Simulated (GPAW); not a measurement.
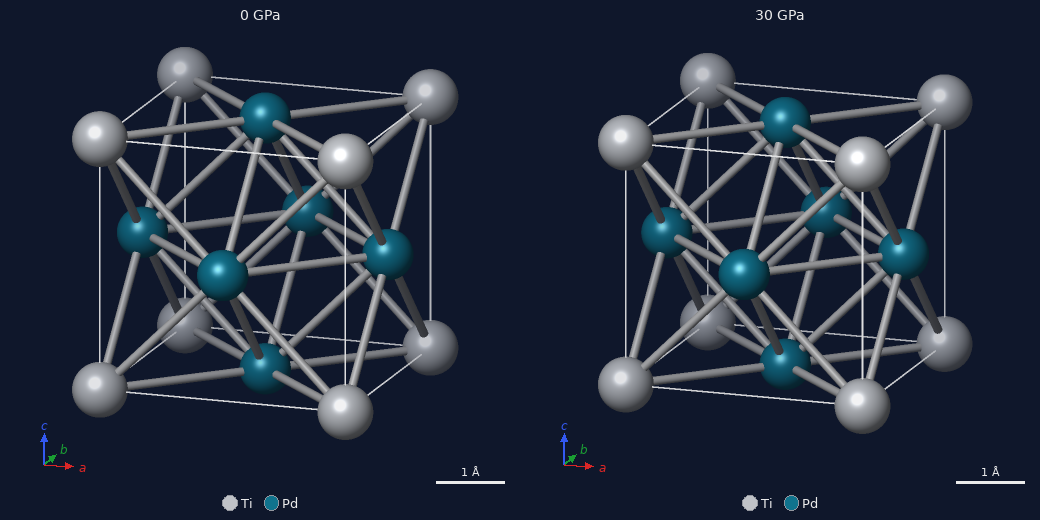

TiPd3, Cu₃Au (L1₂) type, space group Pm-3m (No. 221), relaxed (cell and atoms) under a series of hydrostatic pressures; the conventional cell is drawn at the lowest and the highest, to one scale (sticks follow a distance rule). The start was a structure as deposited in the Crystallography Open Database.

Alike in all runs: GPAW 26.7.0; functional PBEsol; potentials PAW data sets generated in the run's folder for this functional; cutoff 600 eV; k mesh 6 × 6 × 6 on the run's cell of 4 atoms; occupations fermi-dirac, width 0.05 eV; no spin polarisation; no spin-orbit coupling.

| pressure (GPa) | volume (Å³/atom) | a (Å) |
| --- | --- | --- |
| 0.0 | 14.481 | 3.869 |
| 2.2 | 14.333 | 3.856 |
| 5.1 | ? | ? |
| 10.0 | 13.870 | 3.814 |
| 20.0 | 13.385 | 3.769 |
| 29.9 | 12.984 | 3.731 |

**What equation of state do the given rows imply, and what volume does it predict for the missing row?**

The fit gives V0 = 14.48 Å³/atom, B0 = 208 GPa and B0′ = 5.0, which puts the volume at 5.1 GPa at 14.15 Å³/atom. The run gave volume 14.153 Å³/atom; a 3.840 Å.

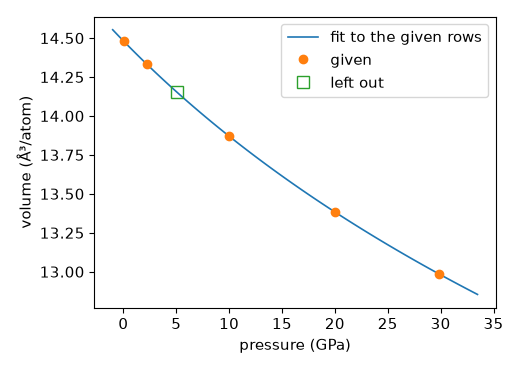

Volume against pressure, with the fit. The structure was kept in its own symmetry, so a change to another phase within this range wouldn't be seen.

Caveat: later steps reuse the first step's grids.

Cost: 6 timed runs behind this (PBEsol cell relaxation; inputs of 4 atoms) took 2.4 to 3.5 min of wall time each (median 3 min), on one thread of Arm Neoverse V1. The hosts were shared, so the times are rough.
